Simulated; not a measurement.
## Electronic structure of CaGa$_{17}$N$_{18}$ (cell with a defect) in real space

Input file:

```
crystal:
  lattice:
    - [-4.7742026332, 2.7563871754, 5.1851995025]
    - [0.0, -5.5127743508, 5.1851995025]
    - [4.7742026331, 2.7563871755, 5.1851995025]
  atoms:
    - { symbol: Ca, position: [0.38861381, 0.7219471433, 0.38861381], spin: 0.2 }
    - { symbol: Ga, position: [0.7219471433, 0.38861381, 0.38861381] }
    - { symbol: Ga, position: [0.0552804766, 0.7219471433, 0.7219471433] }
    - { symbol: Ga, position: [0.0552804766, 0.0552804766, 0.38861381] }
    - { symbol: Ga, position: [0.38861381, 0.38861381, 0.7219471433] }
    - { symbol: Ga, position: [0.7219471433, 0.7219471433, 0.0552804766] }
    - { symbol: Ga, position: [0.7219471433, 0.0552804766, 0.7219471433] }
    - { symbol: Ga, position: [0.0552804766, 0.38861381, 0.0552804766] }
    - { symbol: Ga, position: [0.38861381, 0.0552804766, 0.0552804766] }
    - { symbol: Ga, position: [0.7775026989, 0.7775026989, 0.4441693655] }
    - { symbol: Ga, position: [0.1108360322, 0.4441693655, 0.4441693655] }
    - { symbol: Ga, position: [0.4441693655, 0.7775026989, 0.7775026989] }
    - { symbol: Ga, position: [0.4441693655, 0.1108360322, 0.4441693655] }
    - { symbol: Ga, position: [0.7775026989, 0.4441693655, 0.7775026989] }
    - { symbol: Ga, position: [0.1108360322, 0.7775026989, 0.1108360322] }
    - { symbol: Ga, position: [0.1108360322, 0.1108360322, 0.7775026989] }
    - { symbol: Ga, position: [0.4441693655, 0.4441693655, 0.1108360322] }
    - { symbol: Ga, position: [0.7775026989, 0.1108360322, 0.1108360322] }
    - { symbol: "N", position: [0.5141639678, 0.8474973011, 0.5141639678], spin: 0.2 }
    - { symbol: "N", position: [0.8474973011, 0.5141639678, 0.5141639678] }
    - { symbol: "N", position: [0.1808306345, 0.8474973011, 0.8474973011] }
    - { symbol: "N", position: [0.1808306345, 0.1808306345, 0.5141639678] }
    - { symbol: "N", position: [0.5141639678, 0.5141639678, 0.8474973011] }
    - { symbol: "N", position: [0.8474973011, 0.8474973011, 0.1808306345] }
    - { symbol: "N", position: [0.8474973011, 0.1808306345, 0.8474973011] }
    - { symbol: "N", position: [0.1808306345, 0.5141639678, 0.1808306345] }
    - { symbol: "N", position: [0.5141639678, 0.1808306345, 0.1808306345] }
    - { symbol: "N", position: [0.5697195234, 0.5697195234, 0.23638619], spin: 0.2 }
    - { symbol: "N", position: [0.9030528567, 0.23638619, 0.23638619] }
    - { symbol: "N", position: [0.23638619, 0.5697195234, 0.5697195234], spin: 0.2 }
    - { symbol: "N", position: [0.23638619, 0.9030528567, 0.23638619], spin: 0.2 }
    - { symbol: "N", position: [0.5697195234, 0.23638619, 0.5697195234] }
    - { symbol: "N", position: [0.9030528567, 0.5697195234, 0.9030528567] }
    - { symbol: "N", position: [0.9030528567, 0.9030528567, 0.5697195234] }
    - { symbol: "N", position: [0.23638619, 0.23638619, 0.9030528567] }
    - { symbol: "N", position: [0.5697195234, 0.9030528567, 0.9030528567] }
  host:
    lattice:
      - [3.1828017554, 0.0, 0.0]
      - [-1.5914008777, 2.7563871754, 0.0]
      - [0.0, 0.0, 5.1851995025]
    atoms:
      - { symbol: Ga, position: [0.6666666667, 0.3333333333, 0.4991747632] }
      - { symbol: Ga, position: [0.3333333333, 0.6666666667, 0.9991747632] }
      - { symbol: "N", position: [0.6666666667, 0.3333333333, 0.8758252368] }
      - { symbol: "N", position: [0.3333333333, 0.6666666667, 0.3758252368] }
basis:
  ecutwfc: 420
  xc_grid: 2
kpoints:
  mp_grid: { grid: [2, 2, 2], shift: [0.5, 0.5, 0.5] }
hamiltonian:
  xc: pbesol
scf:
  occupations: { method: gaussian, width: 0.02 }
  lower_state_search: "off"
output:
  forces: true
  stress: false
  eigenvalues: true
  populations: true
  charged_corrections:
    defect_position: [0.38861381, 0.72194714, 0.38861381]
    epsilon: [[10.0975, 0.0, 0.0], [0.0, 10.0975, 0.0], [0.0, 0.0, 11.2008]]
  write_density: true
  write_potential: true
  elf: true
  volumetric_format: npy
magnetization:
  spin_polarized: true
relax:
  adjacent_minimum: "off"
  f_tol: 0.03
  max_steps: 40
```

Launched as:

```sh
dft run input.yaml --threads 8 --pin off --max-ram 16384MiB --backend cpu --events-out ev --progress --plain --runs-dir out
```

The fields are those of the run's last geometry, not of the input's.

Spin-polarised.

Computed with an electronic-structure code, DFT PBEsol, scalar-relativistic, plane waves, PAW.

In a PAW calculation such maps are meaningful between the atoms, not at the nuclei.

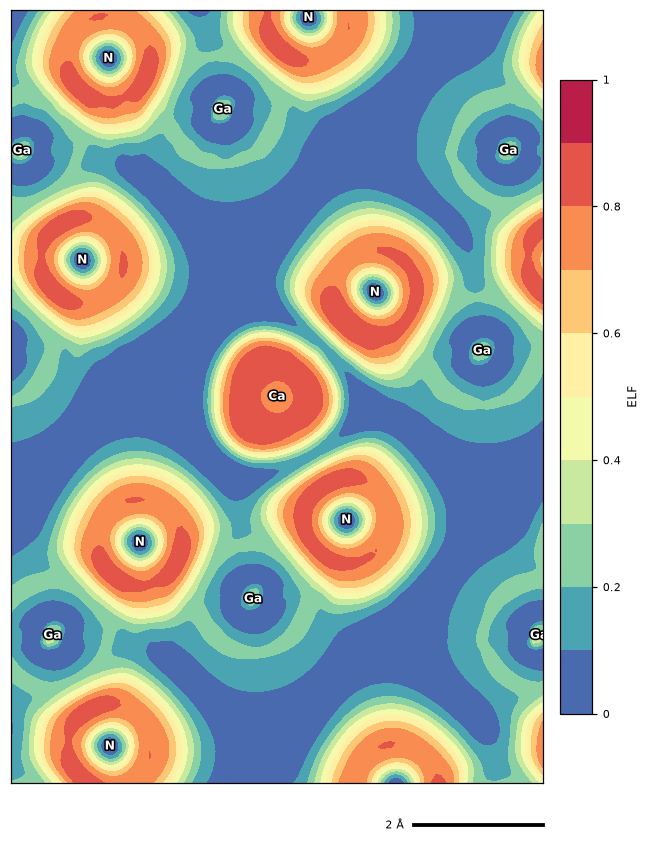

Figure 1. ELF on the (11̄0) plane of the calculation cell.

What does the map show?

Answer. The plane passes through Ca, Ga and N nuclei. Ga–N (1.90 Å): the ELF peaks at about 0.85 in the valence shell of N, 0.6 Å from its nucleus, and is about 0.45 at the midpoint. Ca–N (2.20 Å): the ELF peaks at about 0.85 in the valence shell of N, 0.6 Å from its nucleus, and is about 0.15 at the midpoint (no shared electron pair shows on this line). Ga–N (1.95 Å): the ELF peaks at about 0.85 in the valence shell of N, 0.7 Å from its nucleus, and is about 0.45 at the midpoint. Ga–N (1.98 Å): the ELF peaks at about 0.85 in the valence shell of N, 0.7 Å from its nucleus, and is about 0.45 at the midpoint. The features right at Ca lie inside the PAW spheres, where the map follows smoothed inner orbitals and isn't to be read closely.

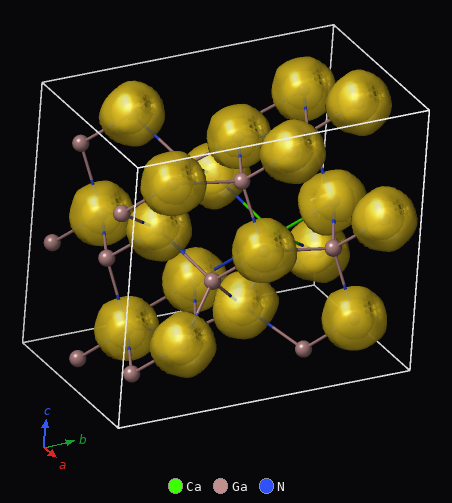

Figure 2. Isosurface of the electron localisation function at 0.75 (yellow), seen slightly off an axis. Core shells and regions of very low density are left out. Sticks mark near contacts.

What do the ELF domains correspond to?

Answer. The surface consists of 18 regions wrapped around N (the valence shell of each), counted in one cell of 36 atoms. Any copies at cell faces, edges or corners count once. Profiles from the grid: Ga–N (1.89 Å): the ELF peaks at about 0.85 in the valence shell of N, 0.6 Å from its nucleus, and is about 0.45 at the midpoint.

Does the calculation give a band gap?

Answer. It has no gap at the Fermi level at this level of theory.

Cost: the PBEsol relaxation behind this (36 atoms in its input) took 90 s of wall time on 8 threads of Arm Neoverse V1, with a peak memory of 1.7 GiB. The machine was shared, so the time is rough. The program was a development build.
